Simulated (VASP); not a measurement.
Run report: ZnSb, geometry relaxation (part 3 of 4)

The same run, continued: ZnSb (16 atoms in the cell); Kohn-Sham DFT of a periodic cell, LDA, VASP PAW LDA potentials, recommended (VASP 6.6.1); cutoff 600 eV, 6×6×4 k-mesh, Gaussian smearing of 0.03 eV. The structure derives from an entry of the Crystallography Open Database. The run did not end well. The run did not end well; see the last part.

Geometry of the input (Å; fractional positions):
```
6.2180  0.0000  0.0000
0.0000  7.7410  0.0000
0.0000  0.0000  8.1150
Zn 0.4539  0.1115  0.8673
Zn 0.0461  0.8885  0.3673
Zn 0.9539  0.3885  0.1327
Zn 0.5461  0.6115  0.6327
Zn 0.5461  0.8885  0.1327
Zn 0.9539  0.1115  0.6327
Zn 0.0461  0.6115  0.8673
Zn 0.4539  0.3885  0.3673
Sb 0.1420  0.0841  0.1083
Sb 0.3580  0.9159  0.6083
Sb 0.6420  0.4159  0.8917
Sb 0.8580  0.5841  0.3917
Sb 0.8580  0.9159  0.8917
Sb 0.6420  0.0841  0.3917
Sb 0.3580  0.5841  0.1083
Sb 0.1420  0.4159  0.6083
```

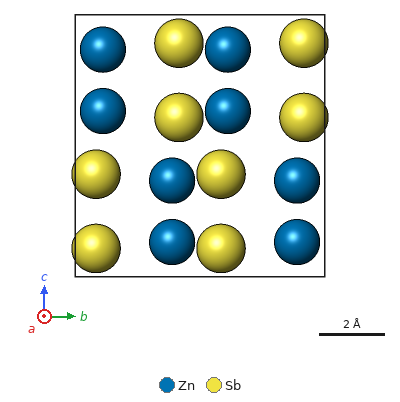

Figure 1. The input geometry (spheres-only view of the cell of the calculation, along the a axis).

Parts of OUTCAR, continued
```
     63       3.4823      2.00000
     64       3.4823      2.00000
     65       3.6786      2.00000
     66       3.6786      2.00000
     67       4.2233      2.00000
     68       4.2233      2.00000
     69       5.7403      0.00000
     70       5.7403      0.00000
     71       6.0359      0.00000
     72       6.0359      0.00000
     73       6.7077      0.00000
     74       6.7077      0.00000
     75       6.9816      0.00000
     76       6.9816      0.00000
     77       7.2336      0.00000
     78       7.2336      0.00000
     79       7.9498      0.00000
     80       7.9498      0.00000

 [... further k-points ...]

 [bands above 80 left out]

------------------------ aborting loop because EDIFF is reached ----------------------------------------

  FORCE on cell =-STRESS in cart. coord.  units (eV):
  Direction    XX          YY          ZZ          XY          YZ          ZX
  --------------------------------------------------------------------------------------
  -------------------------------------------------------------------------------------
  Total       -6.7891862     -7.3621809     -7.5668027      0.0000000      0.0000000      0.0000000
  in kB      -27.8478704    -30.1981790    -31.0374965      0.0000000      0.0000000      0.0000000
  external PRESSURE =     -29.6945153 kB  Pullay stress =       0.0000000 kB

 VOLUME and BASIS-vectors are now :
 -----------------------------------------------------------------------------
  energy-cutoff  :      600.00
  volume of cell :      390.60
      direct lattice vectors                 reciprocal lattice vectors
     6.218000000  0.000000000  0.000000000     0.160823416  0.000000000  0.000000000
     0.000000000  7.741000000  0.000000000     0.000000000  0.129182276  0.000000000
     0.000000000  0.000000000  8.115000000     0.000000000  0.000000000  0.123228589

 POSITION                                       TOTAL-FORCE (eV/Angst)
 -----------------------------------------------------------------------------------
      2.82235      0.86312      7.03814         0.032692     -0.183515      0.162055
      0.28665      6.87788      2.98064        -0.032692      0.183515      0.162055
      5.93135      3.00738      1.07686         0.032692      0.183515     -0.162055
      3.39565      4.73362      5.13436        -0.032692     -0.183515     -0.162055
      3.39565      6.87788      1.07686        -0.032692      0.183515     -0.162055
      5.93135      0.86312      5.13436         0.032692     -0.183515     -0.162055
      0.28665      4.73362      7.03814        -0.032692     -0.183515      0.162055
      2.82235      3.00738      2.98064         0.032692      0.183515      0.162055
      0.88296      0.65102      0.87885         0.167057     -0.066162      0.037091
      2.22604      7.08998      4.93635        -0.167057      0.066162      0.037091
      3.99196      3.21948      7.23615         0.167057      0.066162     -0.037091
      5.33504      4.52152      3.17865        -0.167057     -0.066162     -0.037091
      5.33504      7.08998      7.23615        -0.167057      0.066162     -0.037091
      3.99196      0.65102      3.17865         0.167057     -0.066162     -0.037091
      2.22604      4.52152      0.87885        -0.167057     -0.066162      0.037091
      0.88296      3.21948      4.93635         0.167057      0.066162      0.037091
 -----------------------------------------------------------------------------------
    total drift:                                0.000000      0.000000     -0.000000

  FREE ENERGIE OF THE ION-ELECTRON SYSTEM (eV)
  ---------------------------------------------------
  free  energy   TOTEN  =       -53.1687780815 eV

  energy  without entropy=      -53.1687780815  energy(sigma->0) =      -53.16877808

--------------------------------------- Ionic step        2  -------------------------------------------

 number of electron     136.0000075 magnetization

------------------------ aborting loop because EDIFF is reached ----------------------------------------

  FORCE on cell =-STRESS in cart. coord.  units (eV):
  Direction    XX          YY          ZZ          XY          YZ          ZX
  --------------------------------------------------------------------------------------
  -------------------------------------------------------------------------------------
  Total        1.9529793      1.9179455      2.3858282      0.0000000      0.0000000      0.0000000
  in kB        8.5590755      8.4055370     10.4560674      0.0000000      0.0000000      0.0000000
  external PRESSURE =       9.1402266 kB  Pullay stress =       0.0000000 kB

 VOLUME and BASIS-vectors are now :
 -----------------------------------------------------------------------------
  energy-cutoff  :      600.00
  volume of cell :      365.58
      direct lattice vectors                 reciprocal lattice vectors
     6.090714291  0.000000000  0.000000000     0.164184355 -0.000000000  0.000000000
     0.000000000  7.569163760  0.000000000     0.000000000  0.132114991  0.000000000
     0.000000000  0.000000000  7.929854933     0.000000000  0.000000000  0.126105712

 POSITION                                       TOTAL-FORCE (eV/Angst)
 -----------------------------------------------------------------------------------
      2.76612      0.83531      6.88520         0.055567     -0.134030      0.173885
      0.27924      6.73386      2.92028        -0.055567      0.134030      0.173885
      5.81148      2.94928      1.04465         0.055567      0.134030     -0.173885
      3.32459      4.61989      5.00958        -0.055567     -0.134030     -0.173885
      3.32459      6.73386      1.04465        -0.055567      0.134030     -0.173885
      5.81148      0.83531      5.00958         0.055567     -0.134030     -0.173885
      0.27924      4.61989      6.88520        -0.055567     -0.134030      0.173885
      2.76612      2.94928      2.92028         0.055567      0.134030      0.173885
      0.87278      0.63345      0.86055         0.262458      0.104492      0.144986
      2.17258      6.93572      4.82548        -0.262458     -0.104492      0.144986
      3.91813      3.15114      7.06930         0.262458     -0.104492     -0.144986
      5.21794      4.41803      3.10438        -0.262458      0.104492     -0.144986
      5.21794      6.93572      7.06930        -0.262458     -0.104492     -0.144986
      3.91813      0.63345      3.10438         0.262458      0.104492     -0.144986
      2.17258      4.41803      0.86055        -0.262458      0.104492      0.144986
      0.87278      3.15114      4.82548         0.262458     -0.104492      0.144986
 -----------------------------------------------------------------------------------
    total drift:                                0.000000      0.000000     -0.000000

  FREE ENERGIE OF THE ION-ELECTRON SYSTEM (eV)
  ---------------------------------------------------
  free  energy   TOTEN  =       -53.3897193472 eV

  energy  without entropy=      -53.3897193472  energy(sigma->0) =      -53.38971935

--------------------------------------- Ionic step        3  -------------------------------------------

 number of electron     136.0000046 magnetization

------------------------ aborting loop because EDIFF is reached ----------------------------------------

  FORCE on cell =-STRESS in cart. coord.  units (eV):
  Direction    XX          YY          ZZ          XY          YZ          ZX
  --------------------------------------------------------------------------------------
  -------------------------------------------------------------------------------------
  Total        0.4614830      0.3791542      0.7188347     -0.0000000      0.0000000      0.0000000
  in kB        2.0030056      1.6456685      3.1200066     -0.0000000      0.0000000      0.0000000
  external PRESSURE =       2.2562269 kB  Pullay stress =       0.0000000 kB

 VOLUME and BASIS-vectors are now :
 -----------------------------------------------------------------------------
  energy-cutoff  :      600.00
  volume of cell :      369.13
      direct lattice vectors                 reciprocal lattice vectors
     6.109142746  0.000000000  0.000000000     0.163689087 -0.000000000  0.000000000
     0.000000000  7.594042251  0.000000000     0.000000000  0.131682175  0.000000000
     0.000000000  0.000000000  7.956660279     0.000000000  0.000000000  0.125680872

 POSITION                                       TOTAL-FORCE (eV/Angst)
 -----------------------------------------------------------------------------------
      2.77426      0.83934      6.90734         0.051519     -0.143221      0.172941
      0.28031      6.75471      2.92901        -0.051519      0.143221      0.172941
      5.82883      2.95768      1.04932         0.051519      0.143221     -0.172941
      3.33488      4.63636      5.02765        -0.051519     -0.143221     -0.172941
      3.33488      6.75471      1.04932        -0.051519      0.143221     -0.172941
      5.82883      0.83934      5.02765         0.051519     -0.143221     -0.172941
      0.28031      4.63636      6.90734        -0.051519     -0.143221      0.172941
      2.77426      2.95768      2.92901         0.051519      0.143221      0.172941
      0.87425      0.63599      0.86320         0.249029      0.076653      0.128840
      2.18033      6.95805      4.84153        -0.249029     -0.076653      0.128840
      3.92882      3.16103      7.09346         0.249029     -0.076653     -0.128840
      5.23490      4.43301      3.11513        -0.249029      0.076653     -0.128840
      5.23490      6.95805      7.09346        -0.249029     -0.076653     -0.128840
      3.92882      0.63599      3.11513         0.249029      0.076653     -0.128840
      2.18033      4.43301      0.86320        -0.249029      0.076653      0.128840
      0.87425      3.16103      4.84153         0.249029     -0.076653      0.128840
 -----------------------------------------------------------------------------------
    total drift:                                0.000000      0.000000      0.000000

  FREE ENERGIE OF THE ION-ELECTRON SYSTEM (eV)
  ---------------------------------------------------
  free  energy   TOTEN  =       -53.3966955585 eV

  energy  without entropy=      -53.3966955585  energy(sigma->0) =      -53.39669556

--------------------------------------- Ionic step        4  -------------------------------------------

 number of electron     136.0000052 magnetization

 E-fermi :   5.5343     XC(G=0): -10.3198     alpha+bet :-10.2863

 val. band max:        5.4057198375   @ k =   0.5000   0.0000   0.0000
 cond. band min:       5.6994416869   @ k =   0.0000   0.5000   0.0000
 fundamental gap:      0.2937218494
 Fermi energy:         5.5343430458

 k-point     1 :       0.0000    0.0000    0.0000
  band No.  band energies     occupation
      1      -6.6725      2.00000
      2      -5.4963      2.00000
      3      -5.3509      2.00000
      4      -4.8474      2.00000
      5      -4.4192      2.00000
      6      -3.8576      2.00000
      7      -3.5662      2.00000
      8      -3.5642      2.00000
      9      -2.4823      2.00000
     10      -2.4688      2.00000
     11      -2.4451      2.00000
     12      -2.4345      2.00000
     13      -2.4274      2.00000
     14      -2.4267      2.00000
     15      -2.4082      2.00000
     16      -2.3873      2.00000
     17      -2.3742      2.00000
     18      -2.3582      2.00000
     19      -2.3474      2.00000
     20      -2.3244      2.00000
     21      -2.3153      2.00000
     22      -2.3133      2.00000
     23      -2.2903      2.00000
     24      -2.2697      2.00000
     25      -2.2304      2.00000
     26      -2.2215      2.00000
     27      -2.1968      2.00000
     28      -2.1915      2.00000
     29      -2.1887      2.00000
     30      -2.1771      2.00000
     31      -2.1767      2.00000
     32      -2.1747      2.00000
     33      -2.1713      2.00000
     34      -2.1521      2.00000
     35      -2.1376      2.00000
     36      -2.1222      2.00000
     37      -2.1112      2.00000
     38      -2.1037      2.00000
     39      -2.0553      2.00000
     40      -2.0520      2.00000
     41      -2.0355      2.00000
     42      -2.0218      2.00000
     43      -1.9931      2.00000
     44      -1.9869      2.00000
     45      -1.8894      2.00000
     46      -1.8797      2.00000
     47      -1.7630      2.00000
     48      -1.3924      2.00000
     49      -0.5423      2.00000
     50      -0.4713      2.00000
     51      -0.0279      2.00000
     52       0.4322      2.00000
     53       1.0274      2.00000
     54       1.4301      2.00000
     55       1.7012      2.00000
     56       1.8315      2.00000
     57       1.9343      2.00000
     58       1.9662      2.00000
     59       2.0774      2.00000
     60       2.7704      2.00000
     61       3.0819      2.00000
     62       3.3060      2.00000
     63       3.3718      2.00000
     64       3.6697      2.00000
     65       3.8698      2.00000
     66       4.2676      2.00000
     67       4.4326      2.00000
     68       4.5372      2.00000
     69       5.7574      0.00000
     70       6.6898      0.00000
     71       6.8196      0.00000
     72       7.2266      0.00000
     73       7.2555      0.00000
     74       7.8772      0.00000
     75       7.9141      0.00000
     76       7.9614      0.00000
     77       8.1914      0.00000
     78       8.2760      0.00000
     79       8.3086      0.00000
     80       8.6360      0.00000

 k-point     2 :       0.1667    0.0000    0.0000
  band No.  band energies     occupation
      1      -6.5780      2.00000
      2      -5.4468      2.00000
      3      -5.3202      2.00000
      4      -4.9868      2.00000
      5      -4.3870      2.00000
      6      -3.8499      2.00000
      7      -3.6569      2.00000
      8      -3.6506      2.00000
      9      -2.4715      2.00000
     10      -2.4700      2.00000
     11      -2.4472      2.00000
     12      -2.4321      2.00000
     13      -2.4252      2.00000
     14      -2.4157      2.00000
     15      -2.4059      2.00000
     16      -2.4016      2.00000
     17      -2.3700      2.00000
     18      -2.3517      2.00000
     19      -2.3453      2.00000
     20      -2.3209      2.00000
     21      -2.3170      2.00000
     22      -2.3149      2.00000
     23      -2.2970      2.00000
     24      -2.2690      2.00000
     25      -2.2373      2.00000
     26      -2.2265      2.00000
     27      -2.2032      2.00000
     28      -2.1974      2.00000
     29      -2.1933      2.00000
     30      -2.1794      2.00000
     31      -2.1755      2.00000
     32      -2.1725      2.00000
     33      -2.1650      2.00000
     34      -2.1505      2.00000
     35      -2.1328      2.00000
     36      -2.1139      2.00000
     37      -2.1109      2.00000
     38      -2.1009      2.00000
     39      -2.0511      2.00000
     40      -2.0500      2.00000
     41      -2.0458      2.00000
     42      -2.0267      2.00000
     43      -2.0208      2.00000
     44      -1.9786      2.00000
     45      -1.9427      2.00000
     46      -1.8815      2.00000
     47      -1.6907      2.00000
     48      -1.4964      2.00000
     49      -0.3965      2.00000
     50      -0.3813      2.00000
     51      -0.1275      2.00000
     52      -0.0079      2.00000
     53       1.0355      2.00000
     54       1.2565      2.00000
     55       1.3640      2.00000
     56       1.3981      2.00000
     57       2.1489      2.00000
```

The LDA cell relaxation behind this (16 atoms in its input) was stopped at its time limit after 51 min of wall time on 4 MPI ranks of Intel Xeon Platinum 8559C (Emerald Rapids). Command: `mpirun -np 4 vasp_std > vasp.out`. The host was shared with other jobs, which can slow a run.
